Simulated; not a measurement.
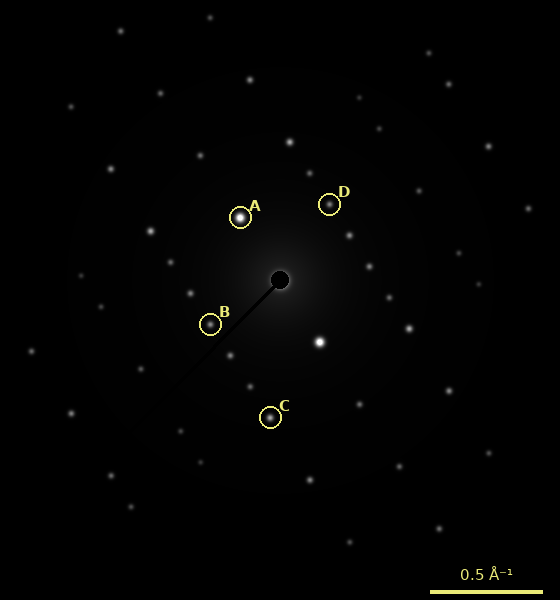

Kinematic zone-axis pattern, calculated for 200 keV electrons with B = 0.5 Å². The zone axis points towards the electron source and the pattern is seen from the source side.

N, space group Pa-3 (No. 205), a = 6.03 Å. Structure: coordinates from a relaxation with DFT, PBEsol, plane waves (420 eV) with PAW, scalar-relativistic.

Spot A is indexed 0 -2 0 and spot B 1 0 -2.

### Index the other marked spots.

C = −(3/2)A + B = 1 3 -2 (d = 1.612 Å). D = (1/2)A − B = -1 -1 2 (d = 2.463 Å).

### Which zone axis is this?

The cross product of A and B is parallel to [201]; every spot obeys hu + kv + lw = 0.

### What are the spacings of A and B and the angle between them?

d(A) = 3.016 Å, d(B) = 2.698 Å, and the angle is 90.0°.

The PBEsol relaxation behind this (8 atoms in its input) took 5.1 s on 4 threads of Arm Neoverse V1, with a peak memory of 0.43 GiB. The host was shared with other jobs. The program was a development build.
